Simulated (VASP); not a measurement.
# Ca3SnO: 7 runs along one coordinate

System: Ca3SnO (Pm-3m, 5 atoms in the cell).
Method: Kohn-Sham DFT of a periodic cell, PBE, VASP PAW PBE potentials, recommended, no spin polarisation (VASP 6.6.1).

The 7 runs differ only in the geometry, by an even scaling of the cell at fixed fractional positions. The structure derives from an entry of the Crystallography Open Database.

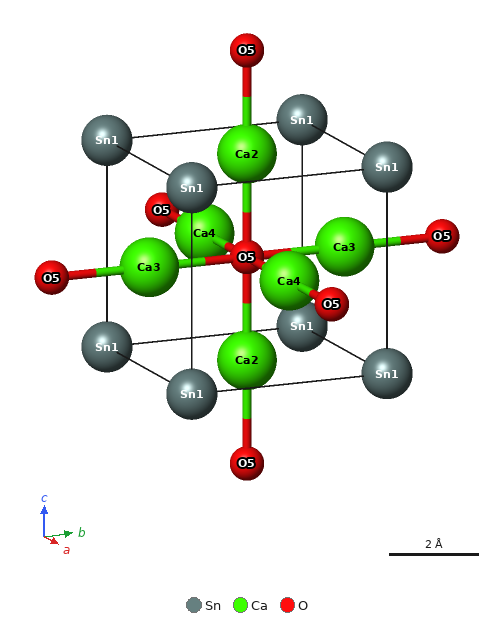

Figure 1. The structure of run 4 (ball-and-stick view of the cell of the calculation, seen slightly off an axis; bonded neighbours outside the cell are drawn too; atoms are numbered from 1 in the order of the input).

**INCAR of run 4**
```
ALGO = Normal
EDIFF = 1E-7
ENCUT = 520
GGA = PE
ISIF = 2
ISMEAR = -1
LASPH = True
LCHARG = False
LREAL = False
LWAVE = False
NBANDS = 33
NELM = 80
PREC = Accurate
SIGMA = 0.05
```

**KPOINTS of run 4**
```
k-points
0
Gamma
  6 6 6
```

**POSCAR of run 4**
```
Ca3SnO
1.0
    4.8340000000      0.0000000000      0.0000000000
    0.0000000000      4.8340000000      0.0000000000
    0.0000000000      0.0000000000      4.8340000000
Sn Ca O
1 3 1
Direct
    0.0000000000      0.0000000000      0.0000000000
    0.5000000000      0.5000000000      0.0000000000
    0.5000000000      0.0000000000      0.5000000000
    0.0000000000      0.5000000000      0.5000000000
    0.5000000000      0.5000000000      0.5000000000
```

Command:
```bash
cat potpaw_PBE.64/Sn_d/POTCAR potpaw_PBE.64/Ca_sv/POTCAR potpaw_PBE.64/O/POTCAR > POTCAR
mpirun -np 1 vasp_std > vasp.out
```

Run 3 has the same physical settings and fractional positions; its lattice vectors (Å) are:
```
   4.801556    0.000000    0.000000
   0.000000    4.801556    0.000000
   0.000000    0.000000    4.801556
```

**Results, with one run withheld**

| run | volume per atom (Å³) | free energy per atom, from the lowest run given (meV) | pressure (GPa) |
| --- | --- | --- | --- |
| 1 | 21.236 | 21.16 | 4.52 |
| 2 | 21.688 | 10.30 | 3.04 |
| 3 | 22.140 | ? | ? |
| 4 | 22.592 | 0.10 | 0.51 |
| 5 | 23.044 | 0.00 | −0.57 |
| 6 | 23.495 | 2.80 | −1.55 |
| 7 | 23.947 | 8.24 | −2.43 |

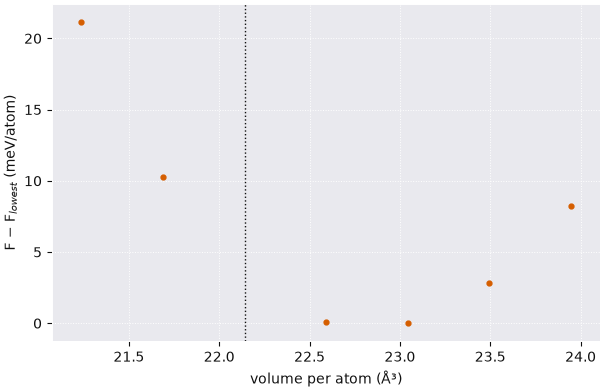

Figure 2. Free energy per atom of the runs given; the dotted line marks run 3.

What should run 3 give?

A cubic polynomial in V^(−2/3) (the Birch–Murnaghan form), fitted to the 6 runs given, misses them by under 0.01 meV per atom. With x = V^(−2/3) − 0.12498 Å⁻², it reads F = −0.040915 + 818.2 x + 5.6789e+05 x² + 4.2039e+05 x³ (meV per atom). At run 3 it gives 3.41 meV per atom, and the run itself gives 3.41. The slope of the fit gives a pressure −dF/dV of 1.79 GPa there, and the run prints 1.71 GPa. The two needn't agree exactly: the fit is approximate, and the printed stress carries an error of its own. The fit has its minimum at 22.830 Å³ per atom, where V d²F/dV² gives 54.6 GPa: the bulk modulus at this level, since symmetry fixes the shape and the positions.

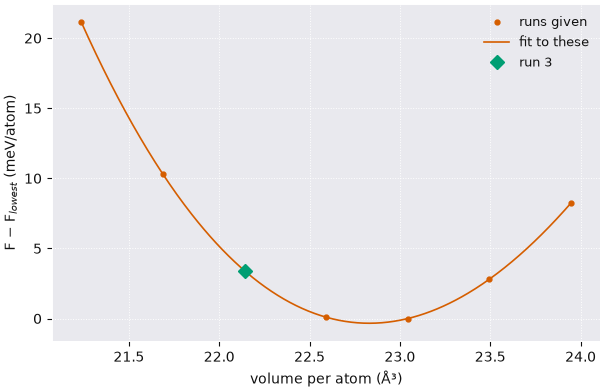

Figure 3. The fit and the withheld run.

**OSZICAR and lines of OUTCAR (run 3)**
```
N       E                     dE             d eps       ncg     rms          rms(c)
DAV:   1     0.569339580495E+03    0.56934E+03   -0.24628E+04  1344   0.175E+03
DAV:   2     0.403533645102E+02   -0.52899E+03   -0.51439E+03  1345   0.505E+02
DAV:   3    -0.210084240982E+02   -0.61362E+02   -0.60540E+02  1974   0.152E+02
DAV:   4    -0.247477222499E+02   -0.37393E+01   -0.37104E+01  1936   0.346E+01
DAV:   5    -0.249662274418E+02   -0.21851E+00   -0.21832E+00  2216   0.689E+00    0.103E+01
DAV:   6    -0.227601275285E+02    0.22061E+01   -0.12916E+01  1847   0.146E+01    0.480E+00
DAV:   7    -0.227299996967E+02    0.30128E-01   -0.13023E+00  1711   0.546E+00    0.265E+00
DAV:   8    -0.227083943534E+02    0.21605E-01   -0.26041E-01  1639   0.303E+00    0.706E-01
DAV:   9    -0.227009464928E+02    0.74479E-02   -0.80049E-02  2079   0.114E+00    0.227E-01
DAV:  10    -0.227015928228E+02   -0.64633E-03   -0.10502E-02  1718   0.465E-01    0.539E-02
DAV:  11    -0.227018992232E+02   -0.30640E-03   -0.15430E-03  1736   0.196E-01    0.843E-02
DAV:  12    -0.227017582373E+02    0.14099E-03   -0.73433E-04  1663   0.102E-01    0.851E-03
DAV:  13    -0.227017637517E+02   -0.55144E-05   -0.40321E-05  1992   0.316E-02    0.800E-03
DAV:  14    -0.227017630330E+02    0.71872E-06   -0.11135E-05  1695   0.117E-02    0.180E-03
DAV:  15    -0.227017629374E+02    0.95541E-07   -0.85627E-07  1504   0.431E-03
   1 F= -.22701763E+02 E0= -.22700736E+02  d E =-.205368E-02
[... from OUTCAR:]
  free energy    TOTEN  =       -22.70176294 eV
  energy without entropy =      -22.69970926  energy(sigma->0) =      -22.70073610
 E-fermi :   5.3186     XC(G=0):  -9.7401     alpha+bet :-12.0490
  free  energy   TOTEN  =       -22.7017629374 eV
  energy  without entropy=      -22.6997092577  energy(sigma->0) =      -22.70073610
```

Wall times with 5 atoms in the input: PBE equation of state (6 runs), 2.1 to 2.7 min each; PBE single point, 2.3 min. They ran on one MPI rank of AMD EPYC 7R43 (Zen 3). This isn't a like-for-like benchmark. The hosts were shared with other jobs, which can slow a run.
